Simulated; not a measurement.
## What a change does: single-point calculation on Al6Ru

System: Al6Ru (14 atoms in the cell).
Method of run 1: DFT PBE, scalar-relativistic, plane waves, PAW, no spin polarisation.

The structure derives from a Materials Project entry. Text and figures count atoms from 1; the logs count them from 0 in places.

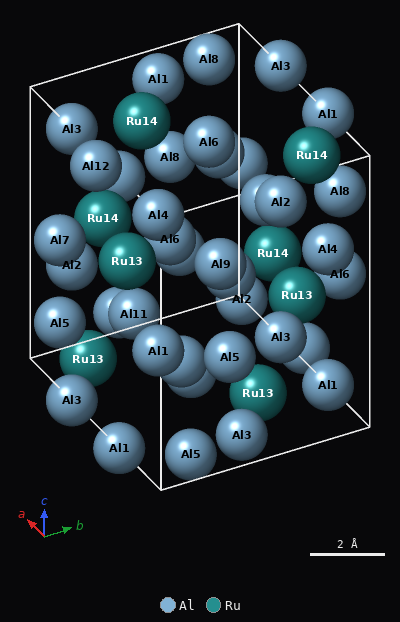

**Figure 1.** The structure (spheres-only view of the cell 2 times as large as that of the calculation, set on its symmetry axes, seen at an oblique angle; atoms are numbered from 1 in the order of the input).

Input, run 1:
```yaml
crystal:
  lattice:
    - [3.7297716873, -3.260128098, 0.0]
    - [3.7297716873, 3.260128098, 0.0]
    - [0.0, 0.0, 8.91300468]
  atoms:
    - { symbol: Al, position: [0.31901488, 0.31901488, 0.0] }
    - { symbol: Al, position: [0.68098512, 0.68098512, 0.5] }
    - { symbol: Al, position: [0.68098512, 0.68098512, 0.0] }
    - { symbol: Al, position: [0.31901488, 0.31901488, 0.5] }
    - { symbol: Al, position: [0.8571994, 0.1428006, 0.09841014] }
    - { symbol: Al, position: [0.1428006, 0.8571994, 0.59841014] }
    - { symbol: Al, position: [0.8571994, 0.1428006, 0.40158986] }
    - { symbol: Al, position: [0.1428006, 0.8571994, 0.90158986] }
    - { symbol: Al, position: [0.02104558, 0.617227, 0.25] }
    - { symbol: Al, position: [0.97895442, 0.382773, 0.75] }
    - { symbol: Al, position: [0.382773, 0.97895442, 0.25] }
    - { symbol: Al, position: [0.617227, 0.02104558, 0.75] }
    - { symbol: Ru, position: [0.53502658, 0.46497342, 0.25] }
    - { symbol: Ru, position: [0.46497342, 0.53502658, 0.75] }
basis:
  ecutwfc: 420
kpoints:
  mp_grid: { grid: [8, 8, 4] }
hamiltonian:
  xc: pbe
scf:
  occupations: { method: gaussian, width: 0.1 }
output:
  forces: true
  stress: true
  eigenvalues: true
  populations: true
```

Command:
```bash
dft run input.yaml --threads 4 --pin off --max-ram 10240MiB --backend cpu --events-out ev --progress --plain --runs-dir out
```

Hardware: 4 threads of Intel Xeon @ 2.50GHz (Skylake/Cascade Lake), 189 GiB of memory available, shared host.

Output, shortened to warnings, some set-up lines, iterations and results (run 1):
```
Basis set: ecut = 420 eV, 4239 PW (Γ), exchange–correlation on 72×72×120 points (8 copies of the dense FFT grid, shifted against one another)
Symmetry: 8 space group operations
k-points: 63 of 256
Initial density: superposition of atomic densities (neutral atoms: chi_scale 0, normalization atom), corrected by the library's trained network
[...]
SCF iter   1: F=—  HF=-18211.831699 eV  |F-HF|=—  |Δ(HF+E_count)|=         —  Δρ=5.71e-3  dr2=1.29e-1  ethr=1.77e-3  ⟨swp⟩=7.1  Hψ=13345  notcnv=0  defer=4
SCF iter   2: F=—  HF=-18211.818234 eV  |F-HF|=—  |Δ(HF+E_count)|=   1.35e-2  Δρ=2.77e-3  dr2=3.51e-2  ethr=1.90e-4  ⟨swp⟩=1.0  Hψ=3528  notcnv=0  defer=5
SCF iter   3: F=—  HF=-18211.813031 eV  |F-HF|=—  |Δ(HF+E_count)|=   5.20e-3  Δρ=4.28e-4  dr2=6.91e-4  ethr=5.16e-5  ⟨swp⟩=2.2  Hψ=3462  notcnv=0  defer=5
SCF iter   4: F=—  HF=-18211.812837 eV  |F-HF|=—  |Δ(HF+E_count)|=   1.94e-4  Δρ=1.26e-4  dr2=6.58e-5  ethr=1.02e-6  ⟨swp⟩=2.1  Hψ=4248  notcnv=0  defer=5
SCF iter   5: F=—  HF=-18211.812770 eV  |F-HF|=—  |Δ(HF+E_count)|=   6.66e-5  Δρ=2.89e-5  dr2=2.42e-6  ethr=9.68e-8  ⟨swp⟩=2.3  Hψ=4566  notcnv=0  defer=5
SCF iter   6: F=-18211.812770 eV  HF=-18211.812770 eV  |F-HF|=1.46e-8  |Δ(HF+E_count)|=   3.73e-7  Δρ=4.39e-6  dr2=3.94e-8  ethr=1.47e-10  ⟨swp⟩=9.1  Hψ=15056  notcnv=0
SCF 1 converged in 6 iterations: F = -18211.812770 eV  dr2 = 3.94e-8
SCF converged after 6 iterations
Free energy (F): -18211.812770 eV
Harris-Foulkes:  -18211.812770 eV  (|F-HF|=1.46e-8)
Internal energy: -18211.792283 eV  (E = F + TS)
E sigma→0 (E₀):  -18211.802527 eV
Entropy (-TS):   -0.020486 eV (-1.463 meV/atom)
Fermi energy:    10.375108 eV
--- Per-component energies (eV) ---
  E_band       = -323.096353
  E_kinetic    = 1319.706869
  E_local      = -5387.853011  (includes V_loc(G=0)·N_el)
  E_nonlocal   = 810.879372
  E_hartree    = 2129.747372
  E_xc         = -864.719232
  E_vxc        = -835.009957  (∫ρ·V_xc dr)
  E_paw        = -12532.247696  (= ΣΔE_a)
  E_vpaw       = -490.311143  (= ΣTr[D̂ρ^β])
  E_aug_tail   = -0.000376  (compensation charges beyond the density's cutoff)
  E_ewald      = -3687.305583
  E_smearing   = -0.020486  (= −TS)
  E_closure    = -0.000000  (closes the sum)
  Σ components = -18211.812770   (vs F -18211.812770, Δ=0.00e0)
--- Forces (eV/Å), atoms counted from 1 ---
  atom   1  Al    -0.02342671    -0.00000000     0.00000000
  atom   2  Al     0.02342671     0.00000000     0.00000000
  atom   3  Al     0.02342671     0.00000000    -0.00000000
  atom   4  Al    -0.02342671    -0.00000000    -0.00000000
  atom   5  Al     0.00000000    -0.04723076    -0.03981333
  atom   6  Al    -0.00000000     0.04723076    -0.03981333
  atom   7  Al     0.00000000    -0.04723076     0.03981333
  atom   8  Al    -0.00000000     0.04723076     0.03981333
  atom   9  Al     0.06908980     0.04231678     0.00000000
  atom  10  Al    -0.06908980    -0.04231678    -0.00000000
  atom  11  Al    -0.06908980     0.04231678    -0.00000000
  atom  12  Al     0.06908980    -0.04231678     0.00000000
  atom  13  Ru     0.00000000     0.02162706    -0.00000000
  atom  14  Ru    -0.00000000    -0.02162706     0.00000000
  max |Σ_I F_I| component: 3.47e-17 eV/Å
--- Stress (GPa, compression-positive) ---
        2.633716       0.000000      -0.000000
        0.000000       3.235111      -0.000000
       -0.000000      -0.000000       3.346649
  P = ⅓ Tr σ = 3.0718 GPa (30.718 kbar)
--- Löwdin populations: 14 sites ---
  site symbol       q [e]
     0     Al      3.0090
     1     Al      3.0090
     2     Al      3.0090
     3     Al      3.0090
     4     Al      2.9185
     5     Al      2.9185
     6     Al      2.9185
     7     Al      2.9185
     8     Al      2.8580
     9     Al      2.8580
    10     Al      2.8580
    11     Al      2.8580
    12     Ru     16.1417
    13     Ru     16.1417
  spilling = 0.008452 (of n_electrons = 68.000000)
```

For run 2 the input was changed thus:
```diff
-  mp_grid: { grid: [8, 8, 4] }
+  mp_grid: { grid: [4, 4, 2] }
-  populations: true
```

How does run 2 compare with run 1?

The free energy of run 2 is 3.9 meV per atom lower, which measures how much it depends on this numerical setting. The largest force goes from 0.081 to 0.119 eV/Å. The number of SCF iterations is the same. The irreducible k-points go from 63 to 14. On the same kind of shared host run 2 took about 0.29 times as long.

Output, shortened to warnings, some set-up lines, iterations and results (run 2):
```
Basis set: ecut = 420 eV, 4239 PW (Γ), exchange–correlation on 72×72×120 points (8 copies of the dense FFT grid, shifted against one another)
Symmetry: 8 space group operations
k-points: 14 of 32
Initial density: superposition of atomic densities (neutral atoms: chi_scale 0, normalization atom), corrected by the library's trained network
[...]
SCF iter   1: F=—  HF=-18211.886366 eV  |F-HF|=—  |Δ(HF+E_count)|=         —  Δρ=5.71e-3  dr2=1.20e-1  ethr=1.77e-3  ⟨swp⟩=6.6  Hψ=2921  notcnv=0  defer=2
SCF iter   2: F=—  HF=-18211.873390 eV  |F-HF|=—  |Δ(HF+E_count)|=   1.30e-2  Δρ=2.82e-3  dr2=3.42e-2  ethr=1.76e-4  ⟨swp⟩=1.0  Hψ=784  notcnv=0  defer=2
SCF iter   3: F=—  HF=-18211.867972 eV  |F-HF|=—  |Δ(HF+E_count)|=   5.42e-3  Δρ=4.31e-4  dr2=6.92e-4  ethr=5.04e-5  ⟨swp⟩=2.1  Hψ=785  notcnv=0  defer=2
SCF iter   4: F=—  HF=-18211.867767 eV  |F-HF|=—  |Δ(HF+E_count)|=   2.05e-4  Δρ=1.29e-4  dr2=6.74e-5  ethr=1.02e-6  ⟨swp⟩=2.1  Hψ=952  notcnv=0  defer=2
SCF iter   5: F=—  HF=-18211.867694 eV  |F-HF|=—  |Δ(HF+E_count)|=   7.31e-5  Δρ=2.96e-5  dr2=2.43e-6  ethr=9.92e-8  ⟨swp⟩=2.1  Hψ=979  notcnv=0  defer=2
SCF iter   6: F=-18211.867694 eV  HF=-18211.867694 eV  |F-HF|=1.41e-8  |Δ(HF+E_count)|=   3.59e-7  Δρ=4.90e-6  dr2=4.50e-8  ethr=1.47e-10  ⟨swp⟩=9.1  Hψ=3337  notcnv=0
SCF 1 converged in 6 iterations: F = -18211.867694 eV  dr2 = 4.50e-8
SCF converged after 6 iterations
Free energy (F): -18211.867694 eV
Harris-Foulkes:  -18211.867694 eV  (|F-HF|=1.41e-8)
Internal energy: -18211.852340 eV  (E = F + TS)
E sigma→0 (E₀):  -18211.860017 eV
Entropy (-TS):   -0.015354 eV (-1.097 meV/atom)
Fermi energy:    10.232775 eV
--- Per-component energies (eV) ---
  E_band       = -322.928486
  E_kinetic    = 1319.783650
  E_local      = -5388.258867  (includes V_loc(G=0)·N_el)
  E_nonlocal   = 810.976279
  E_hartree    = 2129.993949
  E_xc         = -864.752632
  E_vxc        = -835.051332  (∫ρ·V_xc dr)
  E_paw        = -12532.288760  (= ΣΔE_a)
  E_vpaw       = -490.364055  (= ΣTr[D̂ρ^β])
  E_aug_tail   = -0.000376  (compensation charges beyond the density's cutoff)
  E_ewald      = -3687.305583
  E_smearing   = -0.015354  (= −TS)
  E_closure    = 0.000000  (closes the sum)
  Σ components = -18211.867694   (vs F -18211.867694, Δ=0.00e0)
--- Forces (eV/Å), atoms counted from 1 ---
  atom   1  Al    -0.02437926     0.00000000     0.00000000
  atom   2  Al     0.02437926     0.00000000     0.00000000
  atom   3  Al     0.02437926     0.00000000    -0.00000000
  atom   4  Al    -0.02437926     0.00000000    -0.00000000
  atom   5  Al     0.00000000    -0.06694561     0.02240571
  atom   6  Al    -0.00000000     0.06694561     0.02240571
  atom   7  Al     0.00000000    -0.06694561    -0.02240571
  atom   8  Al    -0.00000000     0.06694561    -0.02240571
  atom   9  Al     0.10193062     0.06124744     0.00000000
  atom  10  Al    -0.10193062    -0.06124744    -0.00000000
  atom  11  Al    -0.10193062     0.06124744     0.00000000
  atom  12  Al     0.10193062    -0.06124744    -0.00000000
  atom  13  Ru     0.00000000     0.01589101    -0.00000000
  atom  14  Ru    -0.00000000    -0.01589101     0.00000000
  max |Σ_I F_I| component: 3.47e-17 eV/Å
--- Stress (GPa, compression-positive) ---
        3.226064       0.000000       0.000000
        0.000000       3.582071      -0.000000
        0.000000      -0.000000       2.492221
  P = ⅓ Tr σ = 3.1001 GPa (31.001 kbar)
```

The two runs side by side:

| quantity | run 1 | run 2 |
| --- | --- | --- |
| outcome | converged | converged |
| free energy per atom (eV) | −1300.8438 | −1300.8477 |
| energy per atom, smearing taken to zero (eV) | −1300.8430 | −1300.8471 |
| gap on the mesh (eV) | 0.00 | 0.00 |
| pressure (GPa) | 3.07 | 3.10 |
| largest force (eV/Å) | 0.081 | 0.119 |
| SCF iterations | 6 | 6 |
| irreducible k-points | 63 | 14 |
| plane waves at Γ | 4239 | 4239 |
| wall time (shared host) | 27 s | 7.8 s |
